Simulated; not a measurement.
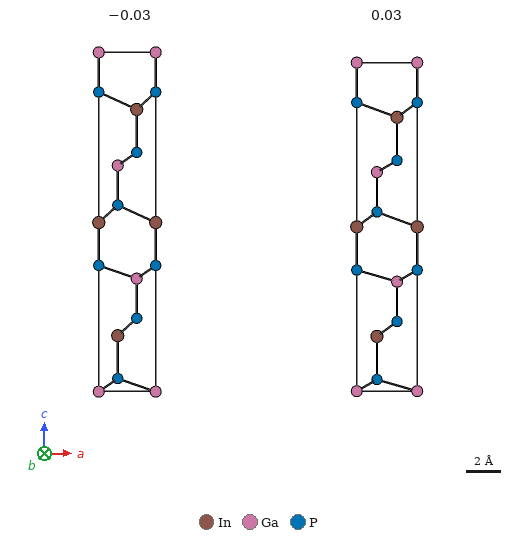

Solid InGaP$_{2}$ (set up in R3m), under biaxial strain in the a–b plane (c and atoms relaxed), with energies (extrapolated to zero smearing) counted from the relaxed crystal, which is the row at zero. The picture shows the first and the last member. A ball-and-stick model of the cell of the calculation, seen along the b axis.

Computed with an electronic-structure code: DFT PBEsol, scalar-relativistic, plane waves, PAW. (plane-wave cutoff 420 eV; k-point mesh 12 × 12 × 2; occupations gaussian; smearing width 0.02 eV; no spin polarisation; force threshold 0.008 eV/Å)

| strain | energy (meV/atom) | a (Å) | c (Å) | band gap (eV) |
| --- | --- | --- | --- | --- |
| −0.03 | 20.87 | 3.879 | 20.014 | 0.75 |
| −0.02 | 9.10 | 3.919 | 19.901 | 0.74 |
| −0.01 | ? | ? | ? | ? |
| 0.0 | 0.00 | 3.999 | 19.686 | 0.66 |
| 0.01 | 2.16 | 4.039 | 19.581 | 0.60 |
| 0.02 | 8.45 | 4.079 | 19.479 | 0.55 |
| 0.03 | 18.60 | 4.119 | 19.381 | 0.48 |

Q: One row is withheld. What does the calculation give there?

A: A parabola through three neighbouring rows (−0.03, −0.02, 0.0) gives, with Lagrange weights, (−0.3333)(20.87) + (1.0000)(9.10) + (0.3333)(0.00) = 2.14 meV/atom. The calculation gives 2.23 meV/atom (a = 3.959 Å, c = 19.791 Å). The estimate is 0.09 meV/atom too low. For the gap a parabola through the rows −0.03, −0.02, 0.0 gives 0.71 eV, and the calculation 0.71 eV (semilocal gaps, lower than measured ones as a rule). From the first member to the last: Ga–P 2.369 → 2.475 Å, In–P 2.464 → 2.533 Å, In–P 2.532 → 2.549 Å.

The whole series:

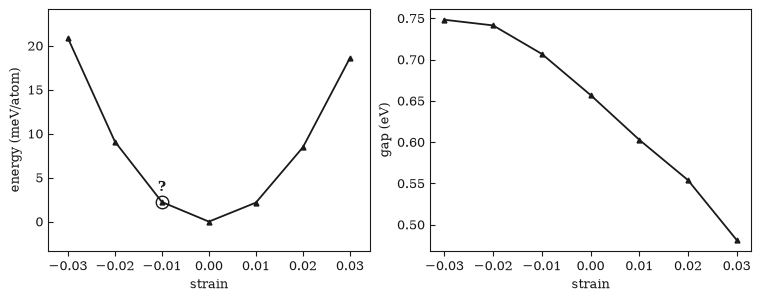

Whether another phase lies lower wasn't checked.

Wall-clock times with 12 atoms in the input, where recorded: PBEsol single point, 22 s; PBEsol cell relaxation (6 runs), 1.8 to 2 min each. They ran on one thread of AMD EPYC 9R45 (Zen 5). Launch command: `dft run input.yaml --threads 1 --pin off --max-ram 2560MiB --backend cpu --events-out ev --progress --plain --runs-dir out`. The times give a sense of scale, and aren't a controlled comparison. The hosts were shared with other jobs. The program was a development build.
